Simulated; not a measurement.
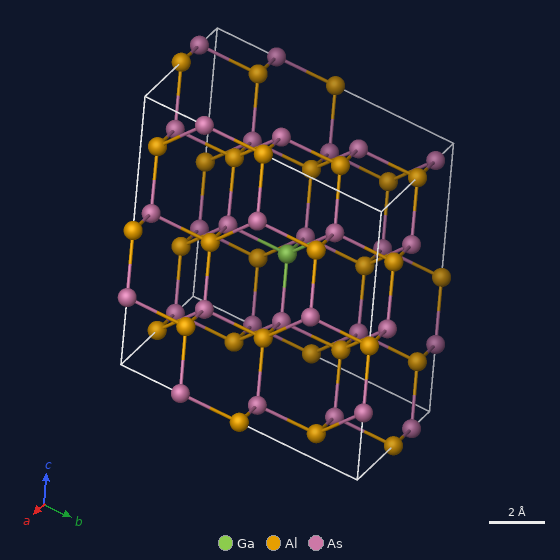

Structure drawing (ball-and-stick), viewed slightly off an axis. The edges of the supercell are marked. The host is AlAs, in a cell of 32 sites, and the cell carries a charge of +1.

Q: Identify the point defect.

A: Gallium on an aluminium site (a substitutional impurity). It is bonded to four As in a tetrahedral arrangement at about 2.5 Å.

Theory: DFT PBE, scalar-relativistic, plane waves, PAW. Numerical settings: cutoff 420 eV, the zone sampled with 2×2×2 points, Gaussian smearing of 0.01 eV, collinear spins.

Q: Does the calculation give a net moment?

A: Yes, a net moment of 1.0 μB per cell in this solution.

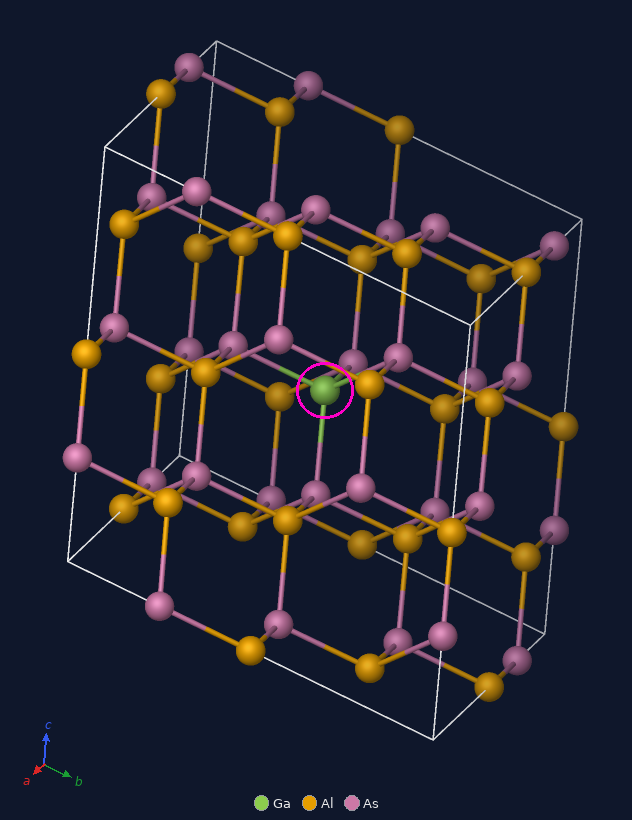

The same cell with a ring at the defect's site.

The atoms were relaxed in the host's cell with DFT PBE, scalar-relativistic, plane waves, PAW.

The PBE relaxation behind this (32 atoms in its input) took 3.2 min of wall time on 4 threads of Intel Xeon Platinum 8259CL (Skylake/Cascade Lake), with a peak memory of 3.1 GiB. The machine was shared, and the program was a development build.
